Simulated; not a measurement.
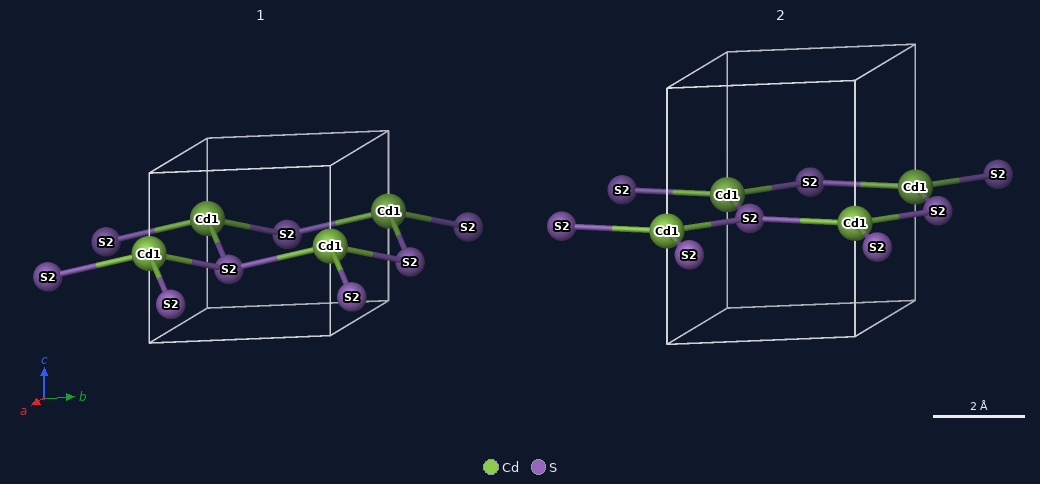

Two geometries of a crystal of CdS (set up in P3m1), drawn at one scale. One is the start of a relaxation, the other its converged end. The picture is a ball-and-stick view of the cell of the calculation, seen slightly off an axis.

Theory: Kohn-Sham DFT of a periodic cell, PBE with D4, built-in PAW. Settings: plane-wave cutoff 420 eV; k-point mesh 7 × 7 × 5; occupations fermi-dirac; smearing width 0.05 eV; no spin polarisation; cell and atoms relaxed; force threshold 0.01 eV/Å; at most 40 steps.

### Which geometry has the lower energy?

Structure 1 is the relaxed one. The run lets cell and atoms move. After 13 accepted moves (15 points after the start) the energy has fallen by 61.2 meV per atom. Largest force component: 0.0054 eV/Å at the start, 0.0034 eV/Å at the end. The pressure goes from −0.82 to 0.00 GPa. The line search rejected the trial step at point 8 of the run, counted from 0. The SCF was repeated once at an unchanged geometry on a basis and grid sized afresh for the cell, which shifted the energy by 1.1 meV per atom at most. The largest moves relative to the cell, 0.32 Å, are those of Cd1 and S2. Cd1 goes along +c. By element the largest moves are Cd 0.32 Å, S 0.32 Å. The drawn cell changes as follows: a = b 4.261 → 4.106 Å (−3.7 %), c 5.804 → 3.850 Å (−33.7 %); the volume changes by −38.4 %. Among the contacts that change: Cd1–S2 2.461 → 2.466 Å. Among the angles between lasting bonds that change: S2–Cd1–S2 120.0° → 112.7°, Cd1–S2–Cd1 120.0° → 112.7°. The space group stays P3m1 (No. 156). Cost: 43 s on 2 threads of Arm Neoverse V2 (shared host), peak memory 0.39 GiB.
